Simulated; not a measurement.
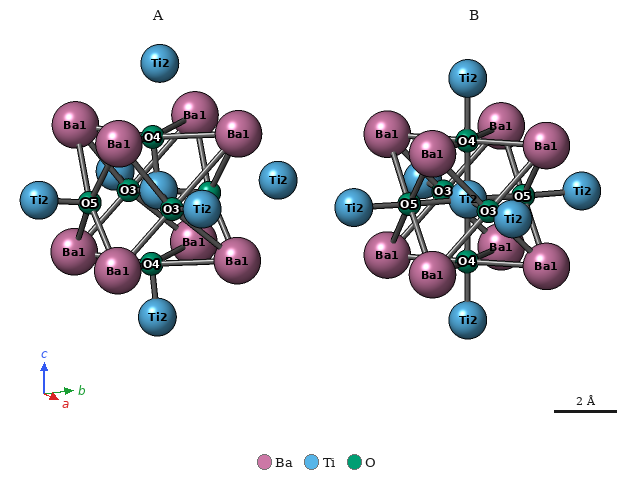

Two geometries of a crystal of BaTiO3 (set up in Amm2), drawn at one scale. One is the start of a relaxation, the other its converged end. Style: ball-and-stick. Shown: the atoms within 4.2 Å of the atom that moves most (axes of the cell of the calculation), slightly off an axis.

Method: DFT r2SCAN, scalar-relativistic, plane waves, PAW. Set-up: plane-wave cutoff 500 eV; k-point mesh 2 × 2 × 2; occupations gaussian; smearing width 0.02 eV; no spin polarisation; cell and atoms relaxed; force threshold 0.01 eV/Å; at most 60 steps.

### Which of the two is the end point?

Structure A is the relaxed one. Case: relaxed kmesh: [2, 2, 2] Gamma-centred. The atom that moves furthest relative to the cell is Ti2 (0.21 Å along [0 1 1]). By element the largest moves are Ti 0.21 Å, Ba 0.14 Å, O 0.13 Å. The drawn cell changes as follows: a 3.984 → 3.837 Å (−3.7 %), b = c 4.018 → 4.216 Å (+4.9 %), α 89.8° → 88.6°; the volume changes by +6.0 %. Some distances before and after: Ba1–O3 2.891 → 3.319 Å, Ti2–O4 2.066 → 2.444 Å, Ba1–Ti2 3.511 → 3.670 Å, Ti2–O4 (another image) 1.952 → 1.797 Å. Among the angles between lasting bonds that change: Ti2–O3–Ti2 174.8° → 155.6°, O3–Ti2–O3 174.8° → 155.6°, O4–Ti2–O5 91.1° → 102.9°. The space group stays Amm2 (No. 38). The energy falls by 0.556 eV per cell of the calculation in 9 accepted moves (11 points after the start). Largest force component: 1.7 eV/Å at the start, 0.0012 eV/Å at the end. Pressure: 0.90 GPa at the start and 0.02 GPa at the end. The line search rejected the trial step at point 2 of the run, counted from 0. The SCF was repeated once at an unchanged geometry on a basis and grid sized afresh for the cell, which shifted the energy by 1.7 meV per cell of the calculation at most.

Timing: the r2SCAN cell relaxation behind this (5 atoms in its input) took 83 s on one thread of Intel Xeon at 2.5 GHz (Skylake/Cascade Lake), with a peak memory of 0.5 GiB. The command was `dft run input.yaml --threads 1 --pin off --max-ram 2560MiB --backend cpu --events-out ev --progress --plain --runs-dir out`. The host was shared, and the program was a development build.
